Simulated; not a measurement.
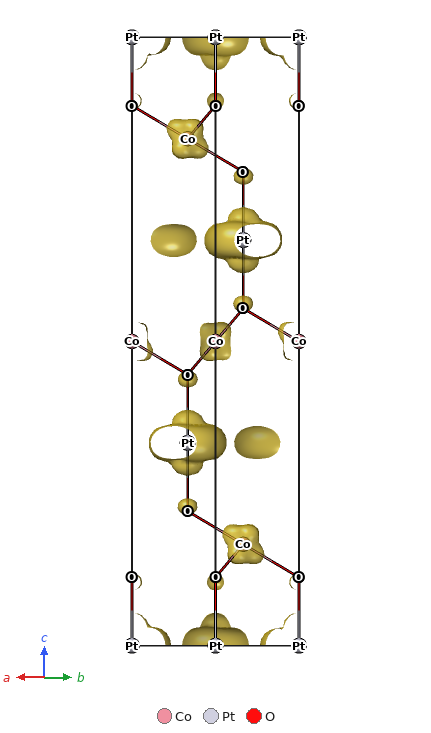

Figure. CoPtO2. Density of the Kohn–Sham states from −0.25 to +0.25 eV about the Fermi level (the states at the Fermi level), scaled to one electron a cell: yellow surface at 0.05 1/Å³, in the conventional cell seen along [110].

Space group R-3m; the calculation finds a residual pressure of about 6 GPa at this fixed cell; computed without spin polarisation. It comes out metallic at this level (no spin, no Hubbard term), which in such compounds can be an artefact. Spin-orbit coupling, left out here, splits and shifts the levels of such heavy elements, by tenths of an eV up to several eV. The cell comes from a database of computed structures, not from a measurement.

All numbers below come from DFT PBE, scalar-relativistic, plane waves, PAW.

The plotted fields are those of the smooth pseudo-waves, so they aren't physical inside the PAW spheres.

```cif
data_structure
_symmetry_space_group_name_H-M 'P 1'
_symmetry_Int_Tables_number 1
_cell_length_a 2.8245
_cell_length_b 2.8245
_cell_length_c 17.8182
_cell_angle_alpha 90.000
_cell_angle_beta 90.000
_cell_angle_gamma 120.000
_cell_volume 123.11
loop_
_atom_site_label
_atom_site_type_symbol
_atom_site_fract_x
_atom_site_fract_y
_atom_site_fract_z
_atom_site_occupancy
Co1 Co 0.33333 0.66667 0.16667 1
Co2 Co 0.00000 0.00000 0.50000 1
Co3 Co 0.66667 0.33333 0.83333 1
Pt1 Pt 0.00000 0.00000 0.00000 1
Pt2 Pt 0.66667 0.33333 0.33333 1
Pt3 Pt 0.33333 0.66667 0.66667 1
O1 O 0.66667 0.33333 0.22109 1
O2 O 0.33333 0.66667 0.55442 1
O3 O 0.00000 0.00000 0.88776 1
O4 O 0.00000 0.00000 0.11224 1
O5 O 0.66667 0.33333 0.44558 1
O6 O 0.33333 0.66667 0.77891 1
```

Which atoms and orbitals make up these states?

Answer. Projected on a minimal set of atomic orbitals (Löwdin), they are Pt 5d (55 %), Co 3d (25 %) and Pt 6s (10 %). In space (atomic cells sized by Bader volumes) the density divides as Pt about 70 %, Co about 20 % and O about 10 %.

Run time: 11 s on 1 thread of Arm Neoverse V1 (shared host), peak memory 0.5 GiB.
